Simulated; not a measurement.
**Geometry relaxation, with input and output: Pt (part 1 of 2)**

The run: geometry relaxation of Pt (slab, 12 atoms in the cell). Method and program: DFT PBE+D3(BJ), scalar-relativistic, plane waves, PAW, no spin polarisation.

The structure derives from an entry of the Crystallography Open Database. The input holds or restrains some coordinates. It belongs to a series of runs on one base structure; here: clean slab, lower planes held. Figures and captions count atoms from 1; the log counts them from 0 in places.

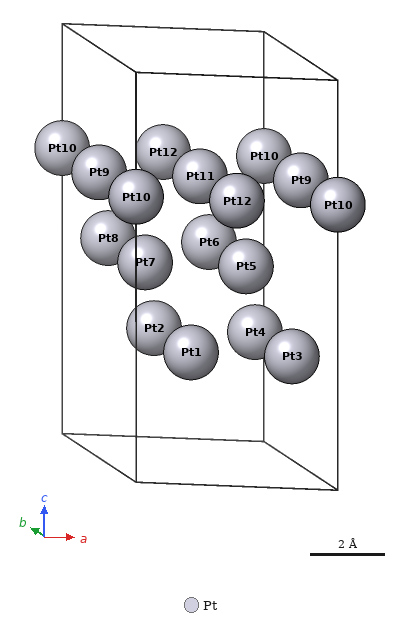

**Figure 1.** The starting structure (spheres-only view of the cell of the calculation, with the vacuum cut short, seen slightly off an axis; atoms are numbered from 1 in the order of the input). An atom can appear more than once, as a periodic image.

## Input file
```yaml
crystal:
  lattice:
    - [5.5557316927, 0.0, 0.0]
    - [-2.7778658463, 4.8114047825, 0.0]
    - [0.0, 0.0, 20.5362359316]
  atoms:
    - { symbol: Pt, position: [0.3333333333, 0.1666666667, 0.389555322] }
    - { symbol: Pt, position: [0.3333333333, 0.6666666667, 0.389555322] }
    - { symbol: Pt, position: [0.8333333333, 0.1666666667, 0.389555322] }
    - { symbol: Pt, position: [0.8333333333, 0.6666666667, 0.389555322] }
    - { symbol: Pt, position: [0.6666666667, 0.3333333333, 0.5] }
    - { symbol: Pt, position: [0.6666666667, 0.8333333333, 0.5] }
    - { symbol: Pt, position: [0.1666666667, 0.3333333333, 0.5] }
    - { symbol: Pt, position: [0.1666666667, 0.8333333333, 0.5] }
    - { symbol: Pt, position: [0.0, 0.5, 0.610444678] }
    - { symbol: Pt, position: [0.0, 0.0, 0.610444678] }
    - { symbol: Pt, position: [0.5, 0.5, 0.610444678] }
    - { symbol: Pt, position: [0.5, 0.0, 0.610444678] }
basis:
  ecutwfc: 420
kpoints:
  mp_grid: { grid: [4, 4, 1] }
hamiltonian:
  xc: pbe
  dispersion: d3bj
scf:
  occupations: { method: gaussian, width: 0.1 }
output:
  forces: true
  eigenvalues: true
  write_density: true
  write_potential: true
  elf: true
  volumetric_format: npy
relax:
  adjacent_minimum: "off"
  f_tol: 0.03
  max_steps: 70
  constraints: [{ sites: [0, 1, 2, 3] }]
efield:
  axis: 3
  dipole_correction: true
  ramp_width: 0.04
```

Launched with:
```bash
dft run input.yaml --threads 4 --pin off --max-ram 10240MiB --backend cpu --events-out ev --progress --plain --runs-dir out
```

## Log
```
Engine: dft, x86_64-unknown-linux-gnu
Pseudopotentials: kind: paw
Pseudopotential: Pt, paw, valence charge 18, recommended cutoff 420 eV (normal), Pt.paw
Functional definition: PBE
  parameter kappa = 0.804
  parameter beta = 0.06672455060314922
  exchange = pbe_x(kappa = kappa, mu = beta*pi^2/3)
  correlation = pbe_c(beta = beta)
Crystal: 12 atoms, lattice volume = 548.952 Å³
Basis set: ecut = 420 eV, 10725 PW (Γ), exchange–correlation on 80×80×288 points (8 copies of the dense FFT grid, shifted against one another)
Bands: 130, of which v1, the nominal top of the filled ones, is band 108 counted from 1 (107 counted from 0)
Symmetry: 24 space group operations
k-points: 4 of 16 (time reversal used)
Non-local potential: Pt, projectors of the file, l = 0: 3, l = 1: 2, l = 2: 2, l = 3: 1
PAW form: soft (Blöchl's): semilocal exchange-correlation on the pseudo side does not see the compensation charge
PAW one-centre angular grid: Pt, 590 points (default); XC on 64 Gauss nodes
Initial density: superposition of atomic densities (neutral atoms: chi_scale 0, normalization atom), corrected by the library's trained network
Initial wavefunctions: pseudopotential atomic-orbital guess
Functional: x = pbe(κ = 0.804, μ = 0.2195149727645171), c = pbe(β = 0.06672455060314922)
SCF iter   1: F=—  HF=-150277.227896 eV  |F-HF|=—  |Δ(HF+E_count)|=         —  Δρ=7.68e-3  dr2=1.91e-1  ethr=1.77e-3  p=0.000 e·Å  D=9.71e-14 V/Å  ΔV_dip=-0.00 eV  dr2_dipole=5.19e-6  V_vac-E_F(+/−)=5.33/5.33 eV  ⟨swp⟩=7.2  Hψ=2151  notcnv=0  defer=12
efield: sawtooth ramp at fractional position 0.9800 (placed from the atoms, in the widest stretch of the axis that holds none; the zero of the levels goes with the place), width 0.0400; the density the first Hamiltonian is built on has a dipole p = 0.000 e·Å; the dipole correction subtracts the counter field D = 9.71e-14 V/Å, which shifts the + side's vacuum level by -0.00 eV against the − side's; the planar-averaged density in the ramp window peaks in size at 1.2e-5 e/Å³
preconditioner: auto → LDOS  [metal: Δε(μ)=0.020 eV  Ē_g=7.071 eV  σ=0.100 eV  W_gap=0.11  n_scr=110 (ndim 8)  ℏωp=17.4 eV  f_vac=0.601  D(μ)=21.59/eV (n_scr^D=178)  β→1.0]
SCF iter   2: F=—  HF=-150277.269098 eV  |F-HF|=—  |Δ(HF+E_count)|=   4.12e-2  Δρ=6.31e-3  dr2=3.02e-1  ethr=8.84e-5  p=-0.001 e·Å  D=-3.59e-4 V/Å  ΔV_dip=0.01 eV  dr2_dipole=5.01e-5  V_vac-E_F(+/−)=5.83/5.83 eV  ⟨swp⟩=3.5  Hψ=1362  notcnv=0  defer=48
SCF iter   3: F=—  HF=-150277.211376 eV  |F-HF|=—  |Δ(HF+E_count)|=   5.77e-2  Δρ=1.15e-3  dr2=2.80e-2  ethr=8.84e-5  p=0.001 e·Å  D=2.76e-4 V/Å  ΔV_dip=-0.01 eV  dr2_dipole=4.48e-6  V_vac-E_F(+/−)=5.60/5.60 eV  ⟨swp⟩=2.0  Hψ=752  notcnv=0  defer=48
SCF iter   4: F=—  HF=-150277.207559 eV  |F-HF|=—  |Δ(HF+E_count)|=   3.82e-3  Δρ=5.92e-4  dr2=1.12e-3  ethr=1.30e-5  p=-0.001 e·Å  D=-2.10e-4 V/Å  ΔV_dip=0.00 eV  dr2_dipole=6.01e-6  V_vac-E_F(+/−)=5.64/5.64 eV  ⟨swp⟩=2.0  Hψ=703  notcnv=0  defer=48
SCF iter   5: F=—  HF=-150277.207883 eV  |F-HF|=—  |Δ(HF+E_count)|=   3.25e-4  Δρ=1.65e-4  dr2=6.83e-4  ethr=5.18e-7  p=0.000 e·Å  D=9.14e-5 V/Å  ΔV_dip=-0.00 eV  dr2_dipole=2.24e-7  V_vac-E_F(+/−)=5.64/5.64 eV  ⟨swp⟩=3.5  Hψ=1016  notcnv=0  defer=37
SCF iter   6: F=—  HF=-150277.207887 eV  |F-HF|=—  |Δ(HF+E_count)|=   3.48e-6  Δρ=1.00e-4  dr2=2.54e-4  ethr=3.16e-7  p=-0.000 e·Å  D=-9.16e-5 V/Å  ΔV_dip=0.00 eV  dr2_dipole=2.58e-7  V_vac-E_F(+/−)=5.64/5.64 eV  ⟨swp⟩=1.0  Hψ=484  notcnv=0  defer=37
SCF iter   7: F=-150277.207882 eV  HF=-150277.207882 eV  |F-HF|=6.65e-7  |Δ(HF+E_count)|=   4.47e-6  Δρ=3.94e-5  dr2=8.52e-6  ethr=1.04e-8  p=0.000 e·Å  D=3.68e-5 V/Å  ΔV_dip=-0.00 eV  dr2_dipole=3.84e-8  V_vac-E_F(+/−)=5.64/5.65 eV  ⟨swp⟩=21.2  Hψ=5430  notcnv=0
SCF 1 converged in 7 iterations: F = -150277.207882 eV  dr2 = 8.52e-6
  greatest PAW one-centre occupation: 1.000 electrons in one spin orbital (limit 2), on the Pt atom at site 7 (counted from 0), in its partial waves of l = 0
relax step   1: F+E_penalty+E_count = -150277.20788175 eV  Δ(F+E_penalty+E_count) = +0.000e0 eV  max|allowed force component| = 2.141e-1 eV/Å  Δτ_max = 0.0000 Å  (7 SCF iters, dr2 threshold 2.25e-5 eV, accepted)
Initial density: handed on by an earlier stage of this run
Initial wavefunctions: those handed on with the density
iter 1 solved again at ethr=1.21e-4 eV; its pass at ethr=3.10e-3 eV (dr2=2.61e-1 eV) is discarded
SCF iter   1: F=—  HF=-150277.278795 eV  |F-HF|=—  |Δ(HF+E_count)|=         —  Δρ=9.75e-3  dr2=2.62e-1  ethr=1.21e-4  p=0.000 e·Å  D=3.50e-5 V/Å  ΔV_dip=-0.00 eV  dr2_dipole=2.59e-3  V_vac-E_F(+/−)=5.71/5.71 eV  ⟨swp⟩=2.0  Hψ=1933  notcnv=0  defer=43
efield: sawtooth ramp at fractional position 0.9800 (handed on by an earlier solve), width 0.0400; the density the first Hamiltonian is built on has a dipole p = 0.000 e·Å; the dipole correction subtracts the counter field D = 3.50e-5 V/Å, which shifts the + side's vacuum level by -0.00 eV against the − side's; the planar-averaged density in the ramp window peaks in size at 2.3e-6 e/Å³
preconditioner: auto → LDOS  [metal: Δε(μ)=0.139 eV  Ē_g=7.091 eV  σ=0.100 eV  W_gap=0.49  n_scr=110 (ndim 8)  ℏωp=17.4 eV  f_vac=0.596  D(μ)=24.63/eV (n_scr^D=228)  β→1.0]
SCF iter   2: F=—  HF=-150277.280775 eV  |F-HF|=—  |Δ(HF+E_count)|=   1.98e-3  Δρ=5.71e-3  dr2=3.55e-1  ethr=1.21e-4  p=0.032 e·Å  D=1.04e-2 V/Å  ΔV_dip=-0.21 eV  dr2_dipole=7.52e-2  V_vac-E_F(+/−)=5.55/5.76 eV  ⟨swp⟩=2.0  Hψ=909  notcnv=0  defer=43
SCF iter   3: F=—  HF=-150277.215630 eV  |F-HF|=—  |Δ(HF+E_count)|=   6.51e-2  Δρ=1.14e-3  dr2=1.96e-2  ethr=1.21e-4  p=-0.005 e·Å  D=-1.67e-3 V/Å  ΔV_dip=0.03 eV  dr2_dipole=2.06e-3  V_vac-E_F(+/−)=5.74/5.70 eV  ⟨swp⟩=2.0  Hψ=784  notcnv=0  defer=43
SCF iter   4: F=—  HF=-150277.215914 eV  |F-HF|=—  |Δ(HF+E_count)|=   2.84e-4  Δρ=6.68e-4  dr2=8.16e-3  ethr=9.06e-6  p=0.005 e·Å  D=1.51e-3 V/Å  ΔV_dip=-0.03 eV  dr2_dipole=9.50e-4  V_vac-E_F(+/−)=5.67/5.70 eV  ⟨swp⟩=2.8  Hψ=825  notcnv=0  defer=43
SCF iter   5: F=—  HF=-150277.214611 eV  |F-HF|=—  |Δ(HF+E_count)|=   1.30e-3  Δρ=2.30e-4  dr2=1.90e-3  ethr=3.78e-6  p=0.002 e·Å  D=7.81e-4 V/Å  ΔV_dip=-0.02 eV  dr2_dipole=5.58e-4  V_vac-E_F(+/−)=5.69/5.71 eV  ⟨swp⟩=2.0  Hψ=692  notcnv=0  defer=43
SCF iter   6: F=—  HF=-150277.215149 eV  |F-HF|=—  |Δ(HF+E_count)|=   5.38e-4  Δρ=8.91e-5  dr2=2.35e-4  ethr=8.81e-7  p=0.001 e·Å  D=2.16e-4 V/Å  ΔV_dip=-0.00 eV  dr2_dipole=8.91e-5  V_vac-E_F(+/−)=5.70/5.70 eV  ⟨swp⟩=2.0  Hψ=702  notcnv=0  defer=47
SCF iter   7: F=—  HF=-150277.215149 eV  |F-HF|=—  |Δ(HF+E_count)|=   5.49e-7  Δρ=3.24e-5  dr2=1.82e-5  ethr=1.09e-7  p=-0.000 e·Å  D=-3.33e-5 V/Å  ΔV_dip=0.00 eV  dr2_dipole=2.92e-6  V_vac-E_F(+/−)=5.70/5.70 eV  ⟨swp⟩=2.0  Hψ=669  notcnv=0  defer=47
SCF iter   8: F=-150277.215150 eV  HF=-150277.215151 eV  |F-HF|=1.39e-6  |Δ(HF+E_count)|=   2.39e-6  Δρ=1.45e-5  dr2=2.08e-6  ethr=1.33e-9  p=-0.000 e·Å  D=-1.12e-6 V/Å  ΔV_dip=0.00 eV  dr2_dipole=2.22e-7  V_vac-E_F(+/−)=5.70/5.70 eV  ⟨swp⟩=19.8  Hψ=5146  notcnv=0
SCF 2 converged in 8 iterations: F = -150277.215150 eV  dr2 = 2.08e-6
relax step   2: F+E_penalty+E_count = -150277.21514990 eV  Δ(F+E_penalty+E_count) = -7.268e-3 eV  max|allowed force component| = 1.768e-1 eV/Å  Δτ_max = 0.1313 Å  (8 SCF iters, dr2 threshold 2.87e-6 eV, accepted)
SCF iter   1: F=—  HF=-150277.256731 eV  |F-HF|=—  |Δ(HF+E_count)|=         —  Δρ=5.18e-3  dr2=1.70e-1  ethr=3.14e-4  p=0.000 e·Å  D=9.09e-7 V/Å  ΔV_dip=-0.00 eV  dr2_dipole=2.86e-2  V_vac-E_F(+/−)=5.67/5.67 eV  ⟨swp⟩=4.2  Hψ=1160  notcnv=0  defer=48
efield: sawtooth ramp at fractional position 0.9800 (handed on by an earlier solve), width 0.0400; the density the first Hamiltonian is built on has a dipole p = 0.000 e·Å; the dipole correction subtracts the counter field D = 9.09e-7 V/Å, which shifts the + side's vacuum level by -0.00 eV against the − side's; the planar-averaged density in the ramp window peaks in size at 6.9e-7 e/Å³
preconditioner: auto → LDOS  [metal: Δε(μ)=0.014 eV  Ē_g=7.044 eV  σ=0.100 eV  W_gap=0.08  n_scr=110 (ndim 8)  ℏωp=17.4 eV  f_vac=0.600  D(μ)=23.88/eV (n_scr^D=228)  β→1.0]
SCF iter   2: F=—  HF=-150277.253424 eV  |F-HF|=—  |Δ(HF+E_count)|=   3.31e-3  Δρ=2.93e-3  dr2=7.22e-2  ethr=7.85e-5  p=-0.012 e·Å  D=-4.11e-3 V/Å  ΔV_dip=0.08 eV  dr2_dipole=2.73e-3  V_vac-E_F(+/−)=5.74/5.66 eV  ⟨swp⟩=2.0  Hψ=982  notcnv=0  defer=48
SCF iter   3: F=—  HF=-150277.238709 eV  |F-HF|=—  |Δ(HF+E_count)|=   1.47e-2  Δρ=1.08e-3  dr2=1.77e-2  ethr=3.34e-5  p=0.011 e·Å  D=3.49e-3 V/Å  ΔV_dip=-0.07 eV  dr2_dipole=9.09e-6  V_vac-E_F(+/−)=5.61/5.68 eV  ⟨swp⟩=2.0  Hψ=786  notcnv=0  defer=48
SCF iter   4: F=—  HF=-150277.236077 eV  |F-HF|=—  |Δ(HF+E_count)|=   2.63e-3  Δρ=3.30e-4  dr2=1.24e-3  ethr=8.20e-6  p=0.002 e·Å  D=6.42e-4 V/Å  ΔV_dip=-0.01 eV  dr2_dipole=1.74e-4  V_vac-E_F(+/−)=5.66/5.68 eV  ⟨swp⟩=2.0  Hψ=704  notcnv=0  defer=48
SCF iter   5: F=—  HF=-150277.236758 eV  |F-HF|=—  |Δ(HF+E_count)|=   6.80e-4  Δρ=8.42e-5  dr2=2.27e-4  ethr=5.72e-7  p=0.001 e·Å  D=2.43e-4 V/Å  ΔV_dip=-0.00 eV  dr2_dipole=3.21e-5  V_vac-E_F(+/−)=5.67/5.67 eV  ⟨swp⟩=2.0  Hψ=706  notcnv=0  defer=48
SCF iter   6: F=—  HF=-150277.236759 eV  |F-HF|=—  |Δ(HF+E_count)|=   1.34e-6  Δρ=5.20e-5  dr2=1.86e-5  ethr=1.05e-7  p=0.000 e·Å  D=4.10e-5 V/Å  ΔV_dip=-0.00 eV  dr2_dipole=3.70e-6  V_vac-E_F(+/−)=5.67/5.67 eV  ⟨swp⟩=2.2  Hψ=661  notcnv=0  defer=48
SCF iter   7: F=—  HF=-150277.236762 eV  |F-HF|=—  |Δ(HF+E_count)|=   2.66e-6  Δρ=1.97e-5  dr2=6.93e-6  ethr=8.59e-9  p=0.000 e·Å  D=1.91e-5 V/Å  ΔV_dip=-0.00 eV  dr2_dipole=1.16e-6  V_vac-E_F(+/−)=5.67/5.67 eV  ⟨swp⟩=2.0  Hψ=714  notcnv=0  defer=48
iter 8 did not close the SCF: its close was put off until two iterations running show no level that it waits for move by more than its bar (scf_convergence_deferred on its scf_iter line)
SCF iter   8: F=-150277.236762 eV  HF=-150277.236762 eV  |F-HF|=2.63e-7  |Δ(HF+E_count)|=   3.86e-7  Δρ=6.63e-6  dr2=4.01e-7  ethr=9.05e-10  p=-0.000 e·Å  D=-1.41e-5 V/Å  ΔV_dip=0.00 eV  dr2_dipole=1.41e-7  V_vac-E_F(+/−)=5.67/5.67 eV  ⟨swp⟩=19.8  Hψ=4771  notcnv=0
iter 9 did not close the SCF: its close was put off until two iterations running show no level that it waits for move by more than its bar (scf_convergence_deferred on its scf_iter line)
SCF iter   9: F=-150277.236762 eV  HF=-150277.236762 eV  |F-HF|=1.64e-8  |Δ(HF+E_count)|=   1.70e-7  Δρ=1.71e-6  dr2=2.53e-8  ethr=1.86e-10  p=0.000 e·Å  D=2.36e-7 V/Å  ΔV_dip=-0.00 eV  dr2_dipole=5.91e-9  V_vac-E_F(+/−)=5.67/5.67 eV  ⟨swp⟩=13.2  Hψ=4016  notcnv=0
SCF iter  10: F=-150277.236762 eV  HF=-150277.236762 eV  |F-HF|=6.69e-9  |Δ(HF+E_count)|=   2.81e-8  Δρ=5.89e-7  dr2=6.13e-9  ethr=1.17e-11  p=0.000 e·Å  D=9.16e-7 V/Å  ΔV_dip=-0.00 eV  dr2_dipole=4.58e-10  V_vac-E_F(+/−)=5.67/5.67 eV  ⟨swp⟩=10.8  Hψ=3473  notcnv=0
SCF 3 converged in 10 iterations: F = -150277.236762 eV  dr2 = 6.13e-9
relax step   3: F+E_penalty+E_count = -150277.23676233 eV  Δ(F+E_penalty+E_count) = -2.161e-2 eV  max|allowed force component| = 1.587e-2 eV/Å  Δτ_max = 0.0671 Å  (10 SCF iters, dr2 threshold 1.95e-6 eV, accepted)
iter 1 solved again at ethr=2.27e-12 eV; its pass at ethr=3.10e-3 eV (dr2=4.89e-9 eV) is discarded
SCF iter   1: F=—  HF=-150277.236767 eV  |F-HF|=—  |Δ(HF+E_count)|=         —  Δρ=6.18e-7  dr2=5.05e-9  ethr=2.27e-12  p=0.000 e·Å  D=9.16e-7 V/Å  ΔV_dip=-0.00 eV  dr2_dipole=7.92e-11  V_vac-E_F(+/−)=5.67/5.67 eV  ⟨swp⟩=2.0  Hψ=1661  notcnv=0
efield: sawtooth ramp at fractional position 0.9800 (handed on by an earlier solve), width 0.0400; the density the first Hamiltonian is built on has a dipole p = 0.000 e·Å; the dipole correction subtracts the counter field D = 9.16e-7 V/Å, which shifts the + side's vacuum level by -0.00 eV against the − side's; the planar-averaged density in the ramp window peaks in size at 6.1e-7 e/Å³
preconditioner: auto → LDOS  [metal: Δε(μ)=0.014 eV  Ē_g=7.047 eV  σ=0.100 eV  W_gap=0.08  n_scr=110 (ndim 8)  ℏωp=17.4 eV  f_vac=0.599  D(μ)=23.96/eV (n_scr^D=228)  β→1.0]
SCF iter   2: F=-150277.236762 eV  HF=-150277.236762 eV  |F-HF|=1.60e-9  |Δ(HF+E_count)|=   4.95e-6  Δρ=3.92e-7  dr2=2.00e-9  ethr=2.27e-12  p=0.000 e·Å  D=2.51e-9 V/Å  ΔV_dip=-0.00 eV  dr2_dipole=6.06e-10  V_vac-E_F(+/−)=5.67/5.67 eV  ⟨swp⟩=11.0  Hψ=3492  notcnv=0
SCF 4 converged in 2 iterations: F = -150277.236762 eV  dr2 = 2.00e-9
relax step   4: F+E_penalty+E_count = -150277.23676233 eV  Δ(F+E_penalty+E_count) = -3.522e-9 eV  max|allowed force component| = 1.589e-2 eV/Å  Δτ_max = 0.0000 Å  (2 SCF iters, accepted)
```

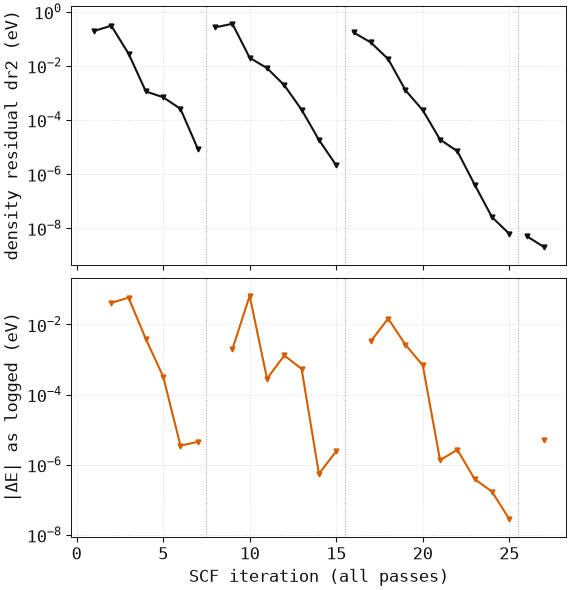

**Figure 2.** Convergence of the self-consistent field: density residual dr2 and size of the energy change against the SCF iteration. The dotted lines part the SCF passes of the relaxation: geometry steps, rejected trials and re-solves on a re-selected basis. The passes take 7, 8, 10 and 2 iterations.

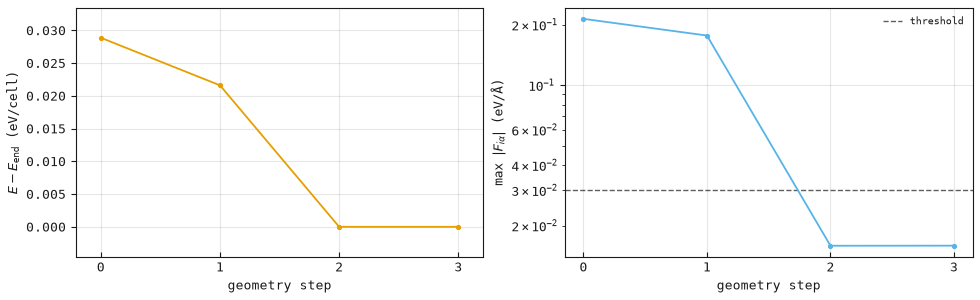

**Figure 3.** Progress of the restrained relaxation, step by step (the first geometry is step 0 here and step 1 in the log).

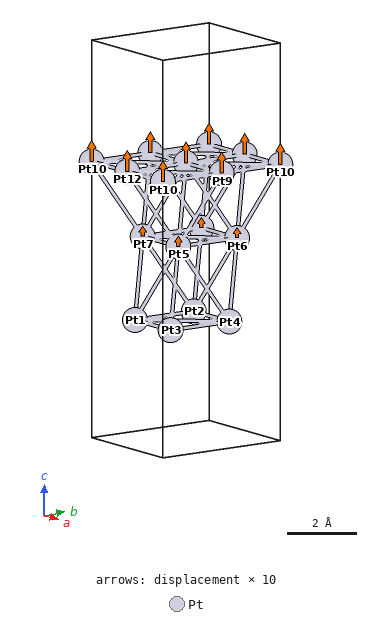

**Figure 4.** The starting structure with the displacements as orange arrows, magnified 10 times (ball-and-stick view of the cell of the calculation, with the vacuum cut short, seen slightly off an axis). The largest moves, 0.064 Å, are those of Pt9, Pt10, Pt11 and Pt12. The lattice vectors keep their values. Among the contacts that change: Pt1–Pt5 2.778 → 2.804 Å. Over 3 geometry steps the energy falls by 28.9 meV per cell of the calculation. Largest force component: 0.21 eV/Å at the start, 0.016 eV/Å at the end. (Atoms are counted from 1 in the order of the input.)

```
SCF converged after 2 iterations
Free energy (F): -150277.236762 eV
Harris-Foulkes:  -150277.236762 eV  (|F-HF|=1.60e-9)
Internal energy: -150277.116952 eV  (E = F + TS)
E sigma→0 (E₀):  -150277.176857 eV
Entropy (-TS):   -0.119810 eV (-9.984 meV/atom)
Fermi energy:    3.852144 eV
Dipole field:    D = 0.000020 V/Å  (p = 0.000061 e·Å, saw-weighted, corrected)
Work function:   Φ+ = 5.6737 eV   Φ− = 5.6741 eV
Levels:          The Fermi level and band energies are counted from a zero that moves with the ramp; work functions are not
--- Per-component energies (eV) ---
  E_band       = -5653.461753
  E_kinetic    = 7636.190930
  E_local      = -265603.655256  (includes V_loc(G=0)·N_el)
  E_nonlocal   = 2402.779381
  E_hartree    = 128496.484234
  E_xc         = -3130.136343
  E_vxc        = -3618.273470  (∫ρ·V_xc dr)
  E_paw        = -113448.855681  (= ΣΔE_a)
  E_vpaw       = -3463.476627  (= ΣTr[D̂ρ^β])
  E_aug_tail   = 0.002431  (compensation charges beyond the density's cutoff)
  E_efield     = 0.000000  (sawtooth field / dipole correction)
  E_vefield    = -0.000139  (∫n·V_field dr)
  E_ewald      = 93376.204569
  E_disp       = -6.131216  (pairwise vdW)
  E_smearing   = -0.119810  (= −TS)
  E_closure    = -0.000000  (closes the sum)
  Σ components = -150277.236762   (vs F -150277.236762, Δ=0.00e0)
--- Forces (eV/Å), atoms counted from 1 ---
  atom   1  Pt    -0.00000000     0.00000000    -0.01260919
  atom   2  Pt    -0.00000000    -0.00000000    -0.01260919
  atom   3  Pt    -0.00000000     0.00000000    -0.01260919
  atom   4  Pt    -0.00000000     0.00000000    -0.01260919
  atom   5  Pt     0.00000000     0.00000000    -0.00327338
  atom   6  Pt    -0.00000000     0.00000000    -0.00327338
  atom   7  Pt    -0.00000000     0.00000000    -0.00327338
  atom   8  Pt    -0.00000000     0.00000000    -0.00327338
  atom   9  Pt     0.00000000    -0.00000000     0.01588938
  atom  10  Pt     0.00000000    -0.00000000     0.01588938
  atom  11  Pt     0.00000000    -0.00000000     0.01588938
  atom  12  Pt     0.00000000    -0.00000000     0.01588938
  max |Σ_I F_I| component: 2.72e-5 eV/Å
--- Band table (eV) ---
```

Cost: a run of the PBE+D3(BJ) relaxation behind this (12 atoms in its input) needed 22 s of wall time on 4 threads of Intel Xeon 6975P-C (Granite Rapids), with a peak memory of 1.4 GiB. The host was shared with other jobs. The program was a development build.
